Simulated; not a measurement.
# Run report: WO₃, band-structure calculation (part 1 of 2)

The run: band-structure calculation of WO₃ (12 atoms in the cell). Method and program: DFT, r2SCANh, plane waves, PAW, no spin polarisation.

The structure derives from an entry of the Crystallography Open Database. The geometry comes from this level: r2SCAN. Figures and captions count atoms from 1; the log counts them from 0 in places.

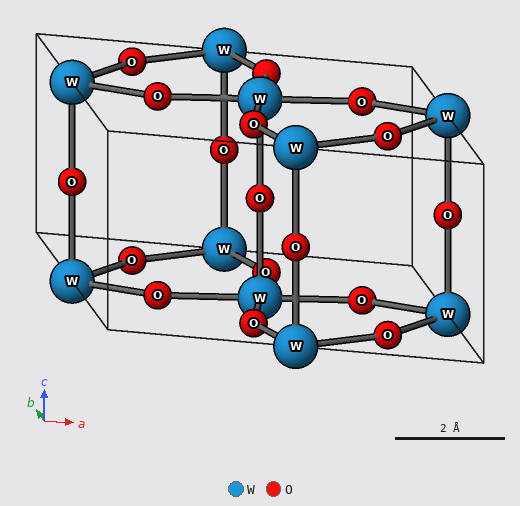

Fig. 1: The structure as given in the input (ball-and-stick view of the cell of the calculation, seen slightly off an axis).

## The input
```yaml
crystal:
  lattice:
    - [7.381881106, 0.0, 0.0]
    - [-3.690940553, 6.3928965655, 0.0]
    - [0.0, 0.0, 3.7968645228]
  atoms:
    - { symbol: W, position: [0.5, 0.0, 0.0] }
    - { symbol: W, position: [0.5, 0.5, 0.0] }
    - { symbol: W, position: [0.0, 0.5, 0.0] }
    - { symbol: O, position: [0.5, 0.0, 0.5] }
    - { symbol: O, position: [0.5, 0.5, 0.5] }
    - { symbol: O, position: [0.0, 0.5, 0.5] }
    - { symbol: O, position: [0.2142443481, 0.4284886961, 0.0] }
    - { symbol: O, position: [0.7857556519, 0.2142443481, 0.0] }
    - { symbol: O, position: [0.5715113039, 0.7857556519, 0.0] }
    - { symbol: O, position: [0.7857556519, 0.5715113039, 0.0] }
    - { symbol: O, position: [0.2142443481, 0.7857556519, 0.0] }
    - { symbol: O, position: [0.4284886961, 0.2142443481, 0.0] }
kpoints:
  mp_grid: { grid: [3, 3, 4] }
  band_path:
    path:
      - [0.0, 0.0, 0.0]
      - [0.5, 0.0, 0.0]
      - [0.3333333333, 0.3333333333, 0.0]
      - [0.0, 0.0, 0.5]
      - [0.5, 0.0, 0.5]
      - [0.3333333333, 0.3333333333, 0.5]
    npoints: 1
hamiltonian:
  xc: r2scanh
scf:
  occupations: { method: fixed }
  n_extra_bands: 7
output:
  forces: true
  stress: true
  eigenvalues: true
  write_density: true
  write_potential: true
  elf: true
  volumetric_format: npy
```

Machine: 4 threads of Arm Neoverse N1, 98 GiB of memory available, shared host.

Launch command:
```bash
dft run input.yaml --threads 4 --pin off --max-ram 7372MiB --backend cpu --events-out ev --progress --plain --runs-dir out
```

## Log
```
Warning: output.stress: scf.convergence.dr2_threshold = 1e-7 eV (the SCF's general default) is looser than the 1.2e-9 eV advised for a printed stress (1e-10 eV for each atom of the cell: 12). What an SCF threshold leaves in a stress goes as its square root, and in the free energy as the threshold itself, and one threshold admits the most on a small cell: of the crystals measured, under no hybrid functional and no lock of the moments, on runs that ended without the residual-converged pass, on stresses that held no estimate of that error, the worst erred by over 100 MPa in a component at 1e-7 eV an atom and by under 5 at 1e-10. Set scf.convergence.dr2_threshold to 1.2e-9 eV or tighter. The threshold is an SCF's pass mark: one that does not reach it within its budget of iterations ends unconverged, or closes short of it on a stop that the run arms, and scf.convergence.dr2_threshold's page says what that costs each kind of run
Warning: output.stress: scf.exx.energy_threshold = 1e-6 eV is looser than the 1.2e-7 eV advised for a stress under a hybrid functional (1e-8 eV for each atom of the cell: 12). Every SCF of the exchange loop can meet its threshold on dr2 while the loop round them stops early: no threshold on dr2 bounds what that leaves in the stress. Set scf.exx.energy_threshold to 1.2e-7 eV or tighter. The threshold is the loop's pass mark: a loop that does not reach it within its budget of cycles ends unconverged, and scf.exx.energy_threshold's page has the law
scf.n_extra_bands = 7 over 48 filled bands (N_el = 96.0): the run solves 55 bands
Engine: dft, aarch64-unknown-linux-gnu
Pseudopotentials: kind: paw
Pseudopotential: W, paw, valence charge 14, recommended cutoff 500 eV (meta_gga), W.paw
Pseudopotential: O, paw, valence charge 6, recommended cutoff 500 eV (meta_gga), O.paw
Functional definition: r2SCANh
  parameter a = 0.1
  parameter k0 = 0.174
  parameter k1 = 0.065
  parameter a1 = 4.9479
  exchange = (1 - a)*r2scan_x(k0 = k0, k1 = k1, a1 = a1) + a*exact_x
  correlation = r2scan_c
davidson cushion auto → on  (no smearing: the cushion is to keep the highest requested band from converging to the state above it; pin scf.eigensolver.cushion to override)
Crystal: 12 atoms, lattice volume = 179.180 Å³
Basis set: ecut = 500 eV, 4543 PW (Γ), exchange–correlation on 216×216×120 points (64 copies of the dense FFT grid, shifted against one another)
Bands: 55, of which v1, the nominal top of the filled ones, is band 48 counted from 1 (47 counted from 0)
Symmetry: 24 space group operations
Space group: P6/mmm (ITA 191), of the structure as read, at distance tolerance 5.6e-5 Å
k-points: 9 of 36
Non-local potential: W, projectors of the file, l = 0: 3, l = 1: 2, l = 2: 2, l = 3: 1
Non-local potential: O, projectors of the file, l = 0: 2, l = 1: 2, l = 2: 1
PAW form: soft (Blöchl's): semilocal exchange-correlation on the pseudo side does not see the compensation charge
PAW frozen core: W, regenerated for the run's functional, and the local potential with it (the file was generated under x = pbe(κ = 0.804, μ = 0.2195149727645171), c = pbe(β = 0.06672455060314922))
PAW frozen core: O, regenerated for the run's functional, and the local potential with it (the file was generated under x = pbe(κ = 0.804, μ = 0.2195149727645171), c = pbe(β = 0.06672455060314922))
PAW one-centre angular grid: W, 590 points (default); XC on 160 Gauss nodes
PAW one-centre angular grid: O, 302 points (default); XC on 160 Gauss nodes
Initial density: superposition of atomic densities (neutral atoms: chi_scale 0, normalization atom), corrected by the library's trained network
Initial wavefunctions: pseudopotential atomic-orbital guess
Functional: x = r2scan, c = r2scan; τ floored in thin density (d = 2e-4 eV/Å³), warm-up for x = 0.9 r2scan + 0.1 exact, c = r2scan; τ floored in thin density (d = 2e-4 eV/Å³)
SCF iter   1: F=—  HF=-36312.830699 eV  |F-HF|=—  |Δ(HF+E_count)|=         —  Δρ=1.44e-2  dr2=4.88e-1  dr2_τ=9.11e-1  ethr=1.77e-3  ⟨swp⟩=5.8  Hψ=2326  notcnv=0
preconditioner: auto → none  [insulator: Δε(μ)=1.268 eV  Ē_g=10.831 eV  n_scr=44 (ndim 8)  ℏωp=23.5 eV  f_vac=0.260]
SCF iter   2: F=—  HF=-36312.991013 eV  |F-HF|=—  |Δ(HF+E_count)|=   1.60e-1  Δρ=1.60e-2  dr2=4.17e-1  dr2_τ=1.05e-1  ethr=5.08e-4  ⟨swp⟩=3.6  Hψ=1419  notcnv=0  defer=3
iter 3 solved again at ethr=8.41e-6 eV; its pass at ethr=4.35e-4 eV (dr2=8.07e-3 eV) is discarded
SCF iter   3: F=—  HF=-36312.901467 eV  |F-HF|=—  |Δ(HF+E_count)|=   8.95e-2  Δρ=3.55e-3  dr2=9.39e-3  dr2_τ=1.25e-3  ethr=8.41e-6  ⟨swp⟩=4.0  Hψ=2487  notcnv=0
SCF iter   4: F=—  HF=-36312.902932 eV  |F-HF|=—  |Δ(HF+E_count)|=   1.47e-3  Δρ=1.10e-3  dr2=1.93e-3  dr2_τ=3.31e-4  ethr=8.41e-6  ⟨swp⟩=3.0  Hψ=1171  notcnv=0
SCF iter   5: F=—  HF=-36312.902617 eV  |F-HF|=—  |Δ(HF+E_count)|=   3.15e-4  Δρ=3.82e-4  dr2=2.37e-4  dr2_τ=5.05e-5  ethr=2.01e-6  ⟨swp⟩=3.1  Hψ=1240  notcnv=0  defer=1
SCF iter   6: F=-36312.902575 eV  HF=-36312.902575 eV  |F-HF|=1.35e-7  |Δ(HF+E_count)|=   4.21e-5  Δρ=1.11e-4  dr2=8.57e-6  dr2_τ=1.63e-6  ethr=2.47e-7  ⟨swp⟩=3.1  Hψ=1149  notcnv=0  defer=1
SCF 1 stopped early in 6 iterations: F = -36312.902575 eV  dr2 = 8.57e-6
  greatest PAW one-centre occupation: 0.999 electrons in one spin orbital (limit 2), on the W atom at site 2 (counted from 0), in its partial waves of l = 0
Initial density: handed on by an earlier stage of this run
Initial wavefunctions: those handed on with the density
Functional: x = 0.9 r2scan + 0.1 exact, c = r2scan; τ floored in thin density (d = 2e-4 eV/Å³)
Frozen-core exchange: fock
SCF iter   1: F=—  HF=-36305.814731 eV  |F-HF|=—  |Δ(HF+E_count)|=         —  Δρ=7.04e-3  dr2=1.50e-1  dr2_τ=1.25e-2  ethr=8.92e-8  ⟨swp⟩=7.1  Hψ=2771  notcnv=0
preconditioner: auto → none  [insulator: Δε(μ)=1.811 eV  Ē_g=11.719 eV  n_scr=44 (ndim 8)  ℏωp=23.5 eV  f_vac=0.260]
SCF iter   2: F=—  HF=-36305.776832 eV  |F-HF|=—  |Δ(HF+E_count)|=   3.79e-2  Δρ=1.09e-3  dr2=1.66e-3  dr2_τ=2.98e-4  ethr=8.92e-8  ⟨swp⟩=6.2  Hψ=2458  notcnv=0
SCF iter   3: F=—  HF=-36305.780464 eV  |F-HF|=—  |Δ(HF+E_count)|=   3.63e-3  Δρ=6.40e-4  dr2=8.06e-4  dr2_τ=4.99e-5  ethr=8.92e-8  ⟨swp⟩=4.2  Hψ=1883  notcnv=0
SCF iter   4: F=—  HF=-36305.780339 eV  |F-HF|=—  |Δ(HF+E_count)|=   1.25e-4  Δρ=3.68e-4  dr2=2.36e-4  dr2_τ=2.87e-5  ethr=8.92e-8  ⟨swp⟩=4.0  Hψ=1768  notcnv=0
SCF iter   5: F=—  HF=-36305.780288 eV  |F-HF|=—  |Δ(HF+E_count)|=   5.10e-5  Δρ=1.03e-4  dr2=5.93e-6  dr2_τ=1.39e-6  ethr=8.92e-8  ⟨swp⟩=3.9  Hψ=1373  notcnv=0
SCF iter   6: F=—  HF=-36305.780315 eV  |F-HF|=—  |Δ(HF+E_count)|=   2.74e-5  Δρ=4.29e-5  dr2=1.81e-6  dr2_τ=3.46e-7  ethr=5.42e-9  ⟨swp⟩=4.2  Hψ=1512  notcnv=0
SCF iter   7: F=-36305.780315 eV  HF=-36305.780315 eV  |F-HF|=2.25e-8  |Δ(HF+E_count)|=   3.36e-7  Δρ=6.88e-6  dr2=4.91e-8  dr2_τ=2.90e-9  ethr=1.88e-9  ⟨swp⟩=3.2  Hψ=1180  notcnv=0
SCF 2 converged in 7 iterations: F = -36305.780315 eV  dr2 = 4.91e-8
  Residual-converged pass: ⟨swp⟩=3.9  Hψ=1413  notcnv=0  max |occ|·‖R‖ = 6.4e-6 eV (tolerance 6.7e-6 eV)  dr2=4.56e-8  dr2_τ=2.31e-9  dr2_onsite=2.45e-9  max |Δocc| = 0.0e0
hybrid outer 1: dexx = +3.601e-3 eV, tail = 1.56e-6 eV
Frozen-core exchange: fock
SCF iter   1: F=—  HF=-36305.780295 eV  |F-HF|=—  |Δ(HF+E_count)|=         —  Δρ=9.39e-6  dr2=3.81e-8  dr2_τ=1.43e-8  ethr=8.11e-9  ⟨swp⟩=3.0  Hψ=1206  notcnv=0
preconditioner: auto → none  [insulator: Δε(μ)=1.628 eV  Ē_g=11.600 eV  n_scr=44 (ndim 8)  ℏωp=23.5 eV  f_vac=0.260]
SCF iter   2: F=—  HF=-36305.780295 eV  |F-HF|=—  |Δ(HF+E_count)|=   1.47e-8  Δρ=5.23e-6  dr2=1.20e-8  dr2_τ=1.82e-9  ethr=3.74e-11  ⟨swp⟩=3.9  Hψ=1601  notcnv=0
SCF iter   3: F=-36305.780295 eV  HF=-36305.780295 eV  |F-HF|=3.49e-10  |Δ(HF+E_count)|=   2.31e-9  Δρ=1.11e-6  dr2=1.55e-9  dr2_τ=2.72e-10  ethr=1.02e-11  ⟨swp⟩=2.3  Hψ=1092  notcnv=0
SCF 3 converged in 3 iterations: F = -36305.780295 eV  dr2 = 1.55e-9
  Residual-converged pass: ⟨swp⟩=3.8  Hψ=1309  notcnv=0  max |occ|·‖R‖ = 1.0e-6 eV (tolerance 1.1e-6 eV)  dr2=1.56e-9  dr2_τ=2.91e-10  dr2_onsite=7.29e-11  max |Δocc| = 0.0e0
  greatest PAW one-centre occupation: 0.999 electrons in one spin orbital (limit 2), on the W atom at site 0 (counted from 0), in its partial waves of l = 0
```

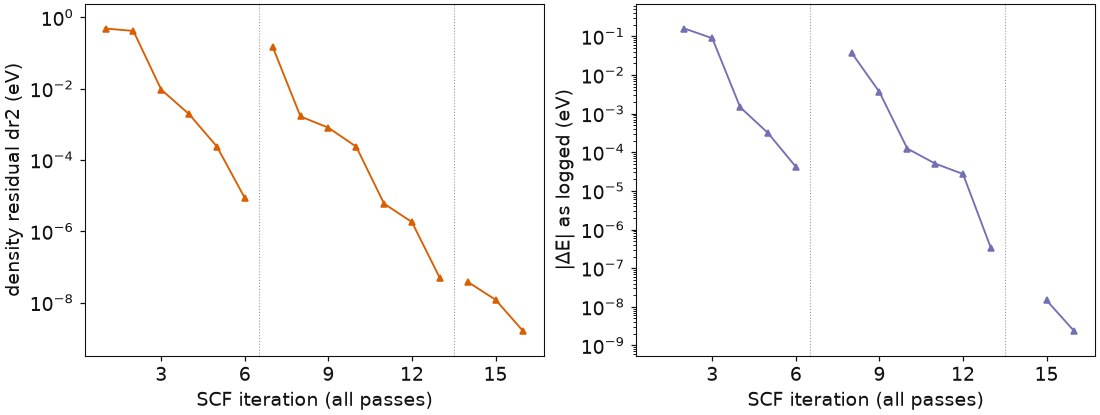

Fig. 2: Convergence of the self-consistent field: density residual dr2 and size of the energy change against the SCF iteration. The run starts with a semilocal functional; after that each stretch between dotted lines is one SCF of the hybrid functional between two exact rebuilds of the exchange operator by the outer loop. Early passes are stopped at a loose threshold. The passes take 6, 7 and 3 iterations.

```
hybrid outer 2: dexx = +1.392e-8 eV, tail = 3.88e-9 eV, Δε = 2.41e-4 eV (about 1.26e-5 eV left of the loop's levels), ΔF = 1.25e-3 eV/Å (tail 3.06e-4)
NSCF: frozen V_eff on 6 k-points
WARN: The output density's exchange-correlation potential varies sharply where the density is thin. Do not read a vacuum level from v_tot or v_xc, or from such a field of the output density. On a cell that repeats whose density bears no net charge and no dipole along the vacuum's axis use v_es (v_loc + v_h of the components); under efield.dipole_correction with no amplitude use v_es + v_field, which holds any external_charges[].barrier, or the levels of the report's work_function block, which leave it out; under a non-zero efield.amplitude the vacuum is tilted and has no level; on a cell that repeats and bears such a dipole with no correction it is tilted too, and efield.dipole_correction with no amplitude gives each side of its ramp a level where efield: is served; in a cell that repeats whose density bears a net charge (total_charge, or a fill off its count) it is curved and has none; of a slab under crystal.periodic whose density bears no net charge use v_es, which has a level on each side, short of where the two are joined; of another it falls or rises all the way out and has none; of a slab beside external_charges read slab_vacuum_level instead, which it has where they leave it neutral. The grid or the basis barely resolves most such structure, and the values can differ between equally converged runs; as a rule a tighter scf.convergence.dr2_threshold does not remove it. Where the density itself ripples (under the LDA too) a higher basis.ecutwfc lessens it. The files hold the spikes' plane waves up to the density's cutoff. Files: v_tot_of_output_density and the like, and their columns of v_z.tsv (output.write_potential); v_xc_of_output_density and the like, and their columns of v_comp_z.tsv (output.write_potential_components). Measured: with its Gaussian average of σ = 0.25 Å subtracted twice, the exchange-correlation potential is over 0.1 eV at 444 of the grid points where the equally averaged density (valence and model cores) is under 1e-3 e/Å³, and 5.47 eV at the most among them, at an averaged density of 2.1e-4 e/Å³. The input density's (outcome.potential() and, of a run that writes arrays, v_tot and v_xc) is over 0.1 eV, so measured, at 444 points of its own thin density, 5.47 eV at the most. See output.write_potential in the manual, Limitations
hybrid SCF converged: 2 outer / 10 inner (+6 warm-up), last move |dexx| = 1.39e-8 eV, tail = 3.88e-9 eV
Stability not checked: this state was not tested for a lower state beside it, because the functional holds exact exchange (a hybrid, or Hartree-Fock), whose exchange loop this test does not read (fock_operator; see scf.lower_state_search)
Free energy (F): -36305.780295 eV
Frozen-core exchange: fock
Harris-Foulkes:  -36305.780295 eV  (|F-HF|=3.49e-10)
Internal energy: -36305.780295 eV  (E = F + TS)
E sigma→0 (E₀):  -36305.780295 eV
Fermi energy:    4.050691 eV
--- Per-component energies (eV) ---
  E_band       = -1338.763126
  E_kinetic    = 2920.516368
  E_local      = -10174.806454  (includes V_loc(G=0)·N_el)
  E_nonlocal   = 414.508877
  E_hartree    = 3961.191789
  E_xc         = -1271.429280
  E_vxc        = -1553.007635  (∫ρ·V_xc dr)
  E_exx        = -133.585301  (= α·E_x^exact, valence–valence)
  E_paw        = -27199.659026  (= ΣΔE_a)
  E_vpaw       = -688.791304  (= ΣTr[D̂ρ^β])
  E_aug_tail   = 0.008896  (compensation charges beyond the density's cutoff)
  E_vtau       = 87.594195  (kinetic-family band-sum trace: ∫τ·v_τ [+ j·A + Jᵃ·Aᵃ] dr)
  E_ewald      = -4817.085117
  E_core_change = -5.441048  (= ΣΔE_core)
  E_smearing   = -0.000000  (= −TS)
  E_closure    = -0.000001  (closes the sum)
  Σ components = -36305.780295   (vs F -36305.780295, Δ=-7.28e-12)
```

Timing: the r2SCANh single point behind this (12 atoms in its input) needed 3.6 min of wall time on 4 threads of Arm Neoverse N1. The machine was shared, so the time is rough. The program was a development build.
